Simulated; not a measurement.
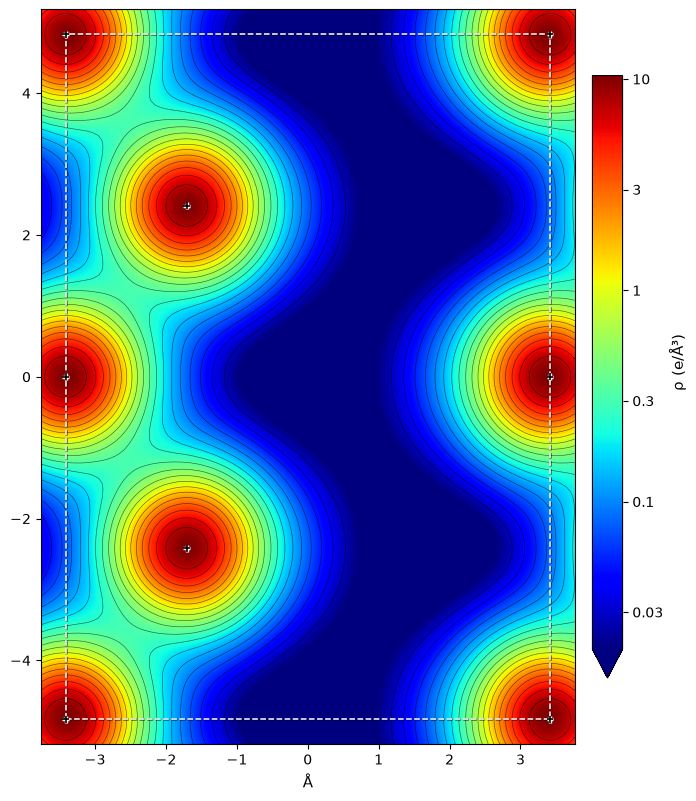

The valence pseudo-density on a plane through atoms (crosses mark nuclei in the plane).

Level of theory: Kohn-Sham DFT of a periodic cell, PBEsol, built-in PAW.

Candidates:
A. Pb, a = 6.83 Å, b = 6.83 Å, c = 6.83 Å, α = 90.00°, β = 90.00°, γ = 90.00°. Space group Fd-3m; a cell that goes back to a database of computed crystals (as listed there, or changed since), not necessarily the ambient phase.
B. PbClF, a = 4.07 Å, b = 4.07 Å, c = 7.20 Å, α = 90.00°, β = 90.00°, γ = 90.00°. Space group P4/nmm.

### Which system is this?

Candidate A: Pb on the (101) plane of the conventional cell, which holds Pb. Pb–Pb (2.96 Å): ρ at the midpoint is about 0.3 e/Å³.

Cost: of two timed runs behind this, the shorter needed 2.8 s of wall time and the longer 93 s, on 2 threads of Intel Xeon at 2.5 GHz (Skylake/Cascade Lake). Shared hosts; development build.
